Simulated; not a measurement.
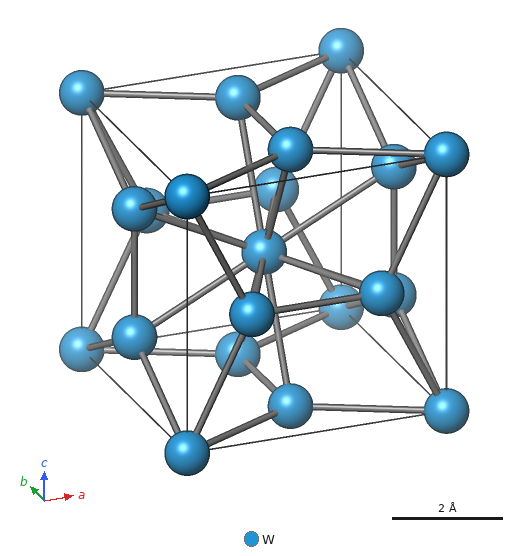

We look at a ball-and-stick model of the crystal from a general direction. One conventional unit cell is outlined, and atoms on its boundary appear in each equivalent place.

Contacts drawn as bonds: W–W up to 2.87 Å (cut-off distances).

### What is the cell content?

8 (tungsten), counting shared atoms by their share.

### Name the space group.

Pm-3n (No. 223), with W on 2a and W on 6c.

### Identify the structure type.

Β-tungsten (A15) type.

It goes back to a structure based on an entry of the Crystallography Open Database. The cell was then strained or its atoms displaced on purpose. It went into a calculation with the program.

At this level of theory the cell isn't at rest (stretched, at -16 GPa), so its distances can differ from those at equilibrium, the more so the softer the solid.

Time and hardware: the PBEsol single point behind this (8 atoms in its input) needed 3.9 s on 2 threads of Intel Xeon 6975P-C (Granite Rapids), with a peak memory of 0.6 GiB. The host was shared, so the time is rough. The program was a development build.
